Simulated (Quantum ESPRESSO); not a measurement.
# Electronic-structure run of W (part 1 of 2)

- system: W (Im-3m, 1 atom in the cell)
- method: Kohn-Sham DFT of a periodic cell, PBE, spin-orbit coupling, PseudoDojo 0.4 FR PBE standard, no spin polarisation (Quantum ESPRESSO 7.5)

The structure derives from an entry of the Crystallography Open Database.

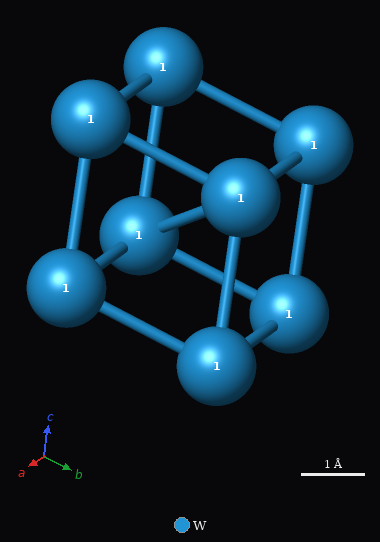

Fig. 1: The structure as given in the input (ball-and-stick view of the cell of the calculation, seen slightly off an axis; atoms are numbered from 1 in the order of the input). An atom can appear more than once, as a periodic image.

The input:
```
&CONTROL
  calculation = 'scf'
  prefix = 'pwscf'
  outdir = './tmp'
  pseudo_dir = './pseudo'
  tprnfor = .true.
  tstress = .true.
  disk_io = 'low'
/
&SYSTEM
  ibrav = 0
  nat = 1
  ntyp = 1
  ecutwfc = 74
  nbnd = 26
  occupations = 'smearing'
  smearing = 'fd'
  degauss = 0.00367493
  noncolin = .true.
  lspinorb = .true.
/
&ELECTRONS
  conv_thr = 2d-10
  electron_maxstep = 120
  mixing_beta = 0.5
/
ATOMIC_SPECIES
W    183.8400 W.upf
CELL_PARAMETERS bohr
  -2.9901986847    2.9901986847    2.9901986847
   2.9901986847   -2.9901986847    2.9901986847
   2.9901986847    2.9901986847   -2.9901986847
ATOMIC_POSITIONS bohr
W      0.0000000000    0.0000000000    0.0000000000
K_POINTS automatic
12 12 12 0 0 0
```

File bands.in:
```
&CONTROL
  calculation = 'bands'
  prefix = 'pwscf'
  outdir = './tmp'
  pseudo_dir = './pseudo'
  disk_io = 'low'
  verbosity = 'high'
/
&SYSTEM
  ibrav = 0
  nat = 1
  ntyp = 1
  ecutwfc = 74
  nbnd = 26
  occupations = 'smearing'
  smearing = 'fd'
  degauss = 0.00367493
  noncolin = .true.
  lspinorb = .true.
/
&ELECTRONS
  conv_thr = 1d-08
  electron_maxstep = 120
  mixing_beta = 0.5
  diago_full_acc = .true.
  startingwfc = 'random'
/
ATOMIC_SPECIES
W    183.8400 W.upf
CELL_PARAMETERS bohr
  -2.9901986847    2.9901986847    2.9901986847
   2.9901986847   -2.9901986847    2.9901986847
   2.9901986847    2.9901986847   -2.9901986847
ATOMIC_POSITIONS bohr
W      0.0000000000    0.0000000000    0.0000000000
K_POINTS crystal
60
 0.0000000000  0.0000000000  0.0000000000 1
 0.0416666667 -0.0416666667  0.0416666667 1
 0.0833333333 -0.0833333333  0.0833333333 1
 0.1250000000 -0.1250000000  0.1250000000 1
 0.1666666667 -0.1666666667  0.1666666667 1
 0.2083333333 -0.2083333333  0.2083333333 1
 0.2500000000 -0.2500000000  0.2500000000 1
 0.2916666667 -0.2916666667  0.2916666667 1
 0.3333333333 -0.3333333333  0.3333333333 1
 0.3750000000 -0.3750000000  0.3750000000 1
 0.4166666667 -0.4166666667  0.4166666667 1
 0.4583333333 -0.4583333333  0.4583333333 1
 0.5000000000 -0.5000000000  0.5000000000 1
 0.4375000000 -0.4375000000  0.5000000000 1
 0.3750000000 -0.3750000000  0.5000000000 1
 0.3125000000 -0.3125000000  0.5000000000 1
 0.2500000000 -0.2500000000  0.5000000000 1
 0.1875000000 -0.1875000000  0.5000000000 1
 0.1250000000 -0.1250000000  0.5000000000 1
 0.0625000000 -0.0625000000  0.5000000000 1
 0.0000000000  0.0000000000  0.5000000000 1
 0.0000000000  0.0000000000  0.4444444444 1
 0.0000000000  0.0000000000  0.3888888889 1
 0.0000000000  0.0000000000  0.3333333333 1
 0.0000000000  0.0000000000  0.2777777778 1
 0.0000000000  0.0000000000  0.2222222222 1
 0.0000000000  0.0000000000  0.1666666667 1
 0.0000000000  0.0000000000  0.1111111111 1
 0.0000000000  0.0000000000  0.0555555556 1
 0.0000000000  0.0000000000  0.0000000000 1
 0.0227272727  0.0227272727  0.0227272727 1
 0.0454545455  0.0454545455  0.0454545455 1
 0.0681818182  0.0681818182  0.0681818182 1
 0.0909090909  0.0909090909  0.0909090909 1
 0.1136363636  0.1136363636  0.1136363636 1
 0.1363636364  0.1363636364  0.1363636364 1
 0.1590909091  0.1590909091  0.1590909091 1
 0.1818181818  0.1818181818  0.1818181818 1
 0.2045454545  0.2045454545  0.2045454545 1
 0.2272727273  0.2272727273  0.2272727273 1
 0.2500000000  0.2500000000  0.2500000000 1
 0.2708333333  0.1875000000  0.2708333333 1
 0.2916666667  0.1250000000  0.2916666667 1
 0.3125000000  0.0625000000  0.3125000000 1
 0.3333333333  0.0000000000  0.3333333333 1
 0.3541666667 -0.0625000000  0.3541666667 1
 0.3750000000 -0.1250000000  0.3750000000 1
 0.3958333333 -0.1875000000  0.3958333333 1
 0.4166666667 -0.2500000000  0.4166666667 1
 0.4375000000 -0.3125000000  0.4375000000 1
 0.4583333333 -0.3750000000  0.4583333333 1
 0.4791666667 -0.4375000000  0.4791666667 1
 0.5000000000 -0.5000000000  0.5000000000 1
 0.2500000000  0.2500000000  0.2500000000 1
 0.2083333333  0.2083333333  0.2916666667 1
 0.1666666667  0.1666666667  0.3333333333 1
 0.1250000000  0.1250000000  0.3750000000 1
 0.0833333333  0.0833333333  0.4166666667 1
 0.0416666667  0.0416666667  0.4583333333 1
 0.0000000000  0.0000000000  0.5000000000 1
```

Machine: 1 thread of Arm Neoverse V1, 24 GiB of memory available, shared host.

Run as:
```bash
OMP_NUM_THREADS=1 pw.x -in pw.in > pw.out
OMP_NUM_THREADS=1 pw.x -in bands.in > bands.out
```

Log:
```
This program is part of the open-source Quantum ESPRESSO suite
     for quantum simulation of materials; please cite
         "P. Giannozzi et al., J. Phys.:Condens. Matter 21 395502 (2009);
         "P. Giannozzi et al., J. Phys.:Condens. Matter 29 465901 (2017);
         "P. Giannozzi et al., J. Chem. Phys. 152 154105 (2020);
          URL
     in publications or presentations arising from this work. More details at

     Message from routine setup:
     using ibrav=0 with symmetry is DISCOURAGED, use correct ibrav instead

     G-vector sticks info
     --------------------
     sticks:   dense  smooth     PW     G-vecs:    dense   smooth      PW
     Sum         603     603    219                 9213     9213    2093

     Using Slab Decomposition

     bravais-lattice index     =            0
     lattice parameter (alat)  =       5.1792  a.u.
     unit-cell volume          =     106.9449 (a.u.)^3
     number of atoms/cell      =            1
     number of atomic types    =            1
     number of electrons       =        14.00
     number of Kohn-Sham states=           26
     kinetic-energy cutoff     =      74.0000  Ry
     charge density cutoff     =     296.0000  Ry
     scf convergence threshold =      2.0E-10
     mixing beta               =       0.5000
     number of iterations used =            8  plain     mixing
     Exchange-correlation= PBE
                           (   1   4   3   4   0   0   0)
     Non magnetic calculation with spin-orbit

     celldm(1)=   5.179176  celldm(2)=   0.000000  celldm(3)=   0.000000
     celldm(4)=   0.000000  celldm(5)=   0.000000  celldm(6)=   0.000000

     crystal axes: (cart. coord. in units of alat)
               a(1) = (  -0.577350   0.577350   0.577350 )
               a(2) = (   0.577350  -0.577350   0.577350 )
               a(3) = (   0.577350   0.577350  -0.577350 )

     reciprocal axes: (cart. coord. in units 2 pi/alat)
               b(1) = ( -0.000000  0.866025  0.866025 )
               b(2) = (  0.866025 -0.000000  0.866025 )
               b(3) = (  0.866025  0.866025  0.000000 )

     PseudoPot. # 1 for W  read from file:
     W.upf
     Pseudo is Norm-conserving + core correction, Zval = 14.0
     Generated using ONCVPSP code by D. R. Hamann
     Using radial grid of 1396 points, 14 beta functions with:
                l(1) =   0
                l(2) =   0
                l(3) =   1
                l(4) =   1
                l(5) =   1
                l(6) =   1
                l(7) =   2
                l(8) =   2
                l(9) =   2
               l(10) =   2
               l(11) =   3
               l(12) =   3
               l(13) =   3
               l(14) =   3

     atomic species   valence    mass     pseudopotential
     W                14.00   183.84000     W ( 1.00)

     48 Sym. Ops., with inversion, found

   Cartesian axes

     site n.     atom                  positions (alat units)
         1        W      tau(   1) = (   0.0000000   0.0000000   0.0000000  )

     number of k points=    72  Fermi-Dirac smearing, width (Ry)=  0.0037
                       cart. coord. in units 2pi/alat
        k(    1) = (   0.0000000   0.0000000   0.0000000), wk =   0.0005787
        k(    2) = (   0.0721688   0.0721688   0.0000000), wk =   0.0069444
        k(    3) = (   0.1443376   0.1443376   0.0000000), wk =   0.0069444
        k(    4) = (   0.2165064   0.2165064   0.0000000), wk =   0.0069444
        k(    5) = (   0.2886751   0.2886751   0.0000000), wk =   0.0069444
        k(    6) = (   0.3608439   0.3608439   0.0000000), wk =   0.0069444
        k(    7) = (  -0.4330127  -0.4330127   0.0000000), wk =   0.0034722
        k(    8) = (   0.1443376   0.0721688   0.0721688), wk =   0.0138889
        k(    9) = (   0.2165064   0.1443376   0.0721688), wk =   0.0277778
        k(   10) = (   0.2886751   0.2165064   0.0721688), wk =   0.0277778
        k(   11) = (   0.3608439   0.2886751   0.0721688), wk =   0.0277778
        k(   12) = (   0.4330127   0.3608439   0.0721688), wk =   0.0277778
        k(   13) = (   0.2886751   0.1443376   0.1443376), wk =   0.0138889
        k(   14) = (   0.3608439   0.2165064   0.1443376), wk =   0.0277778
        k(   15) = (   0.4330127   0.2886751   0.1443376), wk =   0.0277778
        k(   16) = (   0.5051815   0.3608439   0.1443376), wk =   0.0138889
        k(   17) = (   0.4330127   0.2165064   0.2165064), wk =   0.0138889
        k(   18) = (   0.5051815   0.2886751   0.2165064), wk =   0.0277778
        k(   19) = (   0.5773503   0.2886751   0.2886751), wk =   0.0046296
        k(   20) = (   0.1443376   0.1443376   0.1443376), wk =   0.0046296
        k(   21) = (   0.2165064   0.2165064   0.1443376), wk =   0.0138889
        k(   22) = (   0.2886751   0.2886751   0.1443376), wk =   0.0138889
        k(   23) = (   0.3608439   0.3608439   0.1443376), wk =   0.0138889
        k(   24) = (   0.4330127   0.4330127   0.1443376), wk =   0.0069444
        k(   25) = (  -0.0000000  -0.0000000   0.1443376), wk =   0.0034722
        k(   26) = (   0.2886751   0.2165064   0.2165064), wk =   0.0138889
        k(   27) = (   0.3608439   0.2886751   0.2165064), wk =   0.0277778
        k(   28) = (   0.4330127   0.3608439   0.2165064), wk =   0.0277778
        k(   29) = (   0.0000000  -0.0721688   0.2165064), wk =   0.0138889
        k(   30) = (   0.4330127   0.2886751   0.2886751), wk =   0.0138889
        k(   31) = (   0.5051815   0.3608439   0.2886751), wk =   0.0138889
        k(   32) = (   0.0000000  -0.1443376   0.2886751), wk =   0.0138889
        k(   33) = (   0.0721688  -0.0721688   0.2886751), wk =   0.0138889
        k(   34) = (  -0.0000000  -0.2165064   0.3608439), wk =   0.0138889
        k(   35) = (   0.0721688  -0.1443376   0.3608439), wk =   0.0277778
        k(   36) = (   0.0000000  -0.2886751   0.4330127), wk =   0.0138889
        k(   37) = (   0.0721688  -0.2165064   0.4330127), wk =   0.0277778
        k(   38) = (   0.1443376  -0.1443376   0.4330127), wk =   0.0138889
        k(   39) = (  -0.8660254  -0.3608439  -0.3608439), wk =   0.0069444
        k(   40) = (  -0.7938566  -0.2886751  -0.3608439), wk =   0.0277778
        k(   41) = (  -0.7216878  -0.2165064  -0.3608439), wk =   0.0277778
        k(   42) = (  -0.7216878  -0.2886751  -0.2886751), wk =   0.0138889
        k(   43) = (  -0.6495191  -0.2165064  -0.2886751), wk =   0.0138889
        k(   44) = (   0.2886751   0.2886751   0.2886751), wk =   0.0046296
        k(   45) = (   0.3608439   0.3608439   0.2886751), wk =   0.0138889
        k(   46) = (   0.4330127   0.4330127   0.2886751), wk =   0.0069444
        k(   47) = (   0.0000000   0.0000000   0.2886751), wk =   0.0034722
        k(   48) = (   0.4330127   0.3608439   0.3608439), wk =   0.0138889
        k(   49) = (   0.0000000  -0.0721688   0.3608439), wk =   0.0138889
        k(   50) = (  -0.0000000  -0.1443376   0.4330127), wk =   0.0138889
        k(   51) = (   0.0721688  -0.0721688   0.4330127), wk =   0.0138889
        k(   52) = (   0.0000000  -0.2165064   0.5051815), wk =   0.0138889
        k(   53) = (   0.0721688  -0.1443376   0.5051815), wk =   0.0277778
        k(   54) = (  -0.8660254  -0.2886751  -0.2886751), wk =   0.0069444
        k(   55) = (  -0.7938566  -0.2165064  -0.2886751), wk =   0.0277778
        k(   56) = (  -0.7216878  -0.1443376  -0.2886751), wk =   0.0138889
        k(   57) = (  -0.7216878  -0.2165064  -0.2165064), wk =   0.0138889
        k(   58) = (   0.4330127   0.4330127   0.4330127), wk =   0.0011574
        k(   59) = (   0.0000000   0.0000000   0.4330127), wk =   0.0034722
        k(   60) = (  -0.0000000  -0.0721688   0.5051815), wk =   0.0138889
        k(   61) = (   0.0000000  -0.1443376   0.5773503), wk =   0.0138889
        k(   62) = (   0.0721688  -0.0721688   0.5773503), wk =   0.0138889
        k(   63) = (  -0.8660254  -0.2165064  -0.2165064), wk =   0.0069444
        k(   64) = (  -0.7938566  -0.1443376  -0.2165064), wk =   0.0277778
        k(   65) = (  -0.7216878  -0.1443376  -0.1443376), wk =   0.0046296
        k(   66) = (  -0.0000000  -0.0000000   0.5773503), wk =   0.0034722
        k(   67) = (   0.0000000  -0.0721688   0.6495191), wk =   0.0138889
        k(   68) = (  -0.8660254  -0.1443376  -0.1443376), wk =   0.0069444
        k(   69) = (  -0.7938566  -0.0721688  -0.1443376), wk =   0.0138889
        k(   70) = (   0.0000000   0.0000000   0.7216878), wk =   0.0034722
        k(   71) = (  -0.8660254  -0.0721688  -0.0721688), wk =   0.0069444
        k(   72) = (  -0.8660254  -0.8660254  -0.8660254), wk =   0.0005787

     Dense  grid:     9213 G-vectors     FFT dimensions: (  30,  30,  30)

     Initial potential from superposition of free atoms

     starting charge      13.9995, renormalised to      14.0000
     Starting wfcs are   20 randomized atomic wfcs +    6 random wfcs

     Self-consistent Calculation

     iteration #  1     ecut=    74.00 Ry     beta= 0.50
     Davidson diagonalization with overlap
     ethr =  1.00E-02,  avg # of iterations =  5.0

     Threshold (ethr) on eigenvalues was too large:
     Diagonalizing with lowered threshold

     Davidson diagonalization with overlap
     ethr =  2.52E-04,  avg # of iterations =  3.1

     total energy              =    -151.99885242 Ry
     estimated scf accuracy    <       0.03673991 Ry

     iteration #  2     ecut=    74.00 Ry     beta= 0.50
     Davidson diagonalization with overlap
     ethr =  2.62E-04,  avg # of iterations =  1.8

     total energy              =    -152.00206403 Ry
     estimated scf accuracy    <       0.00290380 Ry

     iteration #  3     ecut=    74.00 Ry     beta= 0.50
     Davidson diagonalization with overlap
     ethr =  2.07E-05,  avg # of iterations =  3.3

     total energy              =    -152.00234462 Ry
     estimated scf accuracy    <       0.00025536 Ry

     iteration #  4     ecut=    74.00 Ry     beta= 0.50
     Davidson diagonalization with overlap
     c_bands:  1 eigenvalues not converged
     ethr =  1.82E-06,  avg # of iterations =  4.1

     total energy              =    -152.00235888 Ry
     estimated scf accuracy    <       0.00000154 Ry

     iteration #  5     ecut=    74.00 Ry     beta= 0.50
     Davidson diagonalization with overlap
     ethr =  1.10E-08,  avg # of iterations =  3.9

     total energy              =    -152.00236067 Ry
     estimated scf accuracy    <       0.00000046 Ry

     iteration #  6     ecut=    74.00 Ry     beta= 0.50
     Davidson diagonalization with overlap
     ethr =  3.30E-09,  avg # of iterations =  2.0

     total energy              =    -152.00236076 Ry
     estimated scf accuracy    <          3.5E-09 Ry

     iteration #  7     ecut=    74.00 Ry     beta= 0.50
     Davidson diagonalization with overlap
     ethr =  2.48E-11,  avg # of iterations =  2.9

     total energy              =    -152.00236076 Ry
     estimated scf accuracy    <          3.2E-09 Ry

     iteration #  8     ecut=    74.00 Ry     beta= 0.50
     Davidson diagonalization with overlap
     ethr =  2.27E-11,  avg # of iterations =  2.0

     End of self-consistent calculation

          k = 0.0000 0.0000 0.0000 (  1157 PWs)   bands (ev):

   -51.4000 -51.4000 -22.3805 -22.3805 -12.3100 -12.3100 -12.3100 -12.3100
    12.9327  12.9327  21.1399  21.1399  21.1399  21.1399  21.6503  21.6503
    24.8876  24.8876  24.8876  24.8876  37.0353  37.0353  37.0497  37.0497
    37.0497  37.0497

          k = 0.0722 0.0722 0.0000 (  1149 PWs)   bands (ev):

   -51.3910 -51.3910 -22.4049 -22.4049 -12.3953 -12.3953 -12.3266 -12.3266
    13.2663  13.2663  21.0149  21.0149  21.1994  21.1994  21.7866  21.7866
    24.5829  24.5829  24.8955  24.8955  37.3192  37.3192  37.6051  37.6051
    37.8421  37.8421

          k = 0.1443 0.1443 0.0000 (  1137 PWs)   bands (ev):

   -51.3662 -51.3662 -22.4719 -22.4719 -12.6215 -12.6215 -12.3711 -12.3711
    14.1772  14.1772  20.5802  20.5802  20.9729  20.9729  22.6395  22.6395
    24.1704  24.1704  24.9546  24.9546  37.7729  37.7729  39.1773  39.1773
    39.3834  39.3834

          k = 0.2165 0.2165 0.0000 (  1134 PWs)   bands (ev):

   -51.3321 -51.3321 -22.5641 -22.5641 -12.9157 -12.9157 -12.4303 -12.4303
    15.3449  15.3449  19.9913  19.9913  20.6623  20.6623  24.0553  24.0553
    24.2494  24.2494  25.1432  25.1432  37.2145  37.2145  39.0298  39.0298
    41.5490  41.5490

          k = 0.2887 0.2887 0.0000 (  1152 PWs)   bands (ev):

   -51.2979 -51.2979 -22.6570 -22.6570 -13.1944 -13.1944 -12.4877 -12.4877
    16.1467  16.1467  19.4583  19.4583  21.0333  21.0333  24.5300  24.5300
    25.3152  25.3152  26.0893  26.0893  35.6690  35.6690  36.8063  36.8063
    43.3820  43.3821

          k = 0.3608 0.3608 0.0000 (  1150 PWs)   bands (ev):

   -51.2728 -51.2728 -22.7256 -22.7256 -13.3897 -13.3897 -12.5287 -12.5287
    16.3078  16.3078  19.1011  19.1011  22.2692  22.2692  24.7685  24.7685
    25.6271  25.6271  27.8988  27.8988  34.2971  34.2971  34.7724  34.7724
    40.4971  40.4971

          k =-0.4330-0.4330 0.0000 (  1148 PWs)   bands (ev):

   -51.2636 -51.2636 -22.7508 -22.7508 -13.4594 -13.4594 -12.5434 -12.5434
    16.2840  16.2840  18.9763  18.9763  23.1306  23.1306  24.7095  24.7095
    25.7306  25.7306  28.7809  28.7809  33.7161  33.7161  33.9905  33.9905
    39.2231  39.2231

          k = 0.1443 0.0722 0.0722 (  1141 PWs)   bands (ev):

   -51.3740 -51.3740 -22.4506 -22.4506 -12.5476 -12.5476 -12.3605 -12.3605
    13.8936  13.8936  20.7899  20.7899  20.9633  20.9633  22.3859  22.3859
    24.1564  24.1564  25.0043  25.0043  37.7842  37.7842  38.6190  38.6190
    38.9694  38.9694

          k = 0.2165 0.1443 0.0722 (  1144 PWs)   bands (ev):

   -51.3446 -51.3446 -22.5300 -22.5300 -12.7995 -12.7995 -12.4206 -12.4206
    14.9764  14.9764  20.2903  20.2903  20.5656  20.5656  23.5935  23.5935
    23.9544  23.9544  25.2251  25.2251  38.0390  38.0390  39.2901  39.2901
    40.2582  40.2582

          k = 0.2887 0.2165 0.0722 (  1139 PWs)   bands (ev):

   -51.3105 -51.3105 -22.6223 -22.6223 -13.0765 -13.0765 -12.4883 -12.4883
    16.0627  16.0627  19.7231  19.7231  20.4553  20.4553  24.1034  24.1034
    25.2293  25.2293  25.6515  25.6515  36.5657  36.5657  38.1403  38.1403
    42.0694  42.0695

          k = 0.3608 0.2887 0.0722 (  1144 PWs)   bands (ev):

   -51.2808 -51.2808 -22.7026 -22.7026 -13.3060 -13.3060 -12.5452 -12.5452
    16.5288  16.5288  19.2940  19.2940  21.2269  21.2269  24.5297  24.5297
    25.6390  25.6390  27.4178  27.4178  34.8779  34.8779  35.9527  35.9527
    41.0381  41.0381

          k = 0.4330 0.3608 0.0722 (  1147 PWs)   bands (ev):

   -51.2636 -51.2636 -22.7491 -22.7491 -13.4345 -13.4345 -12.5773 -12.5773
    16.5349  16.5349  19.0665  19.0665  22.3488  22.3488  24.6467  24.6467
    25.9282  25.9282  28.9137  28.9137  33.5584  33.5584  34.6432  34.6432
    39.2790  39.2790

          k = 0.2887 0.1443 0.1443 (  1142 PWs)   bands (ev):

   -51.3151 -51.3151 -22.6092 -22.6092 -13.0205 -13.0205 -12.5030 -12.5030
    16.0885  16.0885  19.9057  19.9057  20.0983  20.0983  23.7912  23.7912
    25.1977  25.1977  25.6864  25.6864  37.2229  37.2229  38.9382  38.9382
    40.9550  40.9550

          k = 0.3608 0.2165 0.1443 (  1144 PWs)   bands (ev):

   -51.2854 -51.2854 -22.6882 -22.6882 -13.2295 -13.2295 -12.5891 -12.5891
    16.9838  16.9838  19.4622  19.4622  20.2247  20.2247  24.0952  24.0952
    25.6886  25.6886  27.3960  27.3960  35.3486  35.3486  37.7571  37.7571
    40.2434  40.2434

          k = 0.4330 0.2887 0.1443 (  1146 PWs)   bands (ev):

   -51.2636 -51.2636 -22.7459 -22.7459 -13.3777 -13.3777 -12.6519 -12.6519
    17.1899  17.1899  19.2409  19.2409  21.0190  21.0190  24.4815  24.4815
    25.8627  25.8627  29.3471  29.3471  33.4199  33.4199  36.1129  36.1129
    39.0753  39.0753

          k = 0.5052 0.3608 0.1443 (  1146 PWs)   bands (ev):

   -51.2556 -51.2556 -22.7669 -22.7669 -13.4312 -13.4312 -12.6748 -12.6748
    17.1623  17.1623  19.1712  19.1712  21.5367  21.5367  24.5295  24.5295
    26.1236  26.1236  30.2866  30.2866  32.4148  32.4148  35.4791  35.4791
    38.5798  38.5798
```
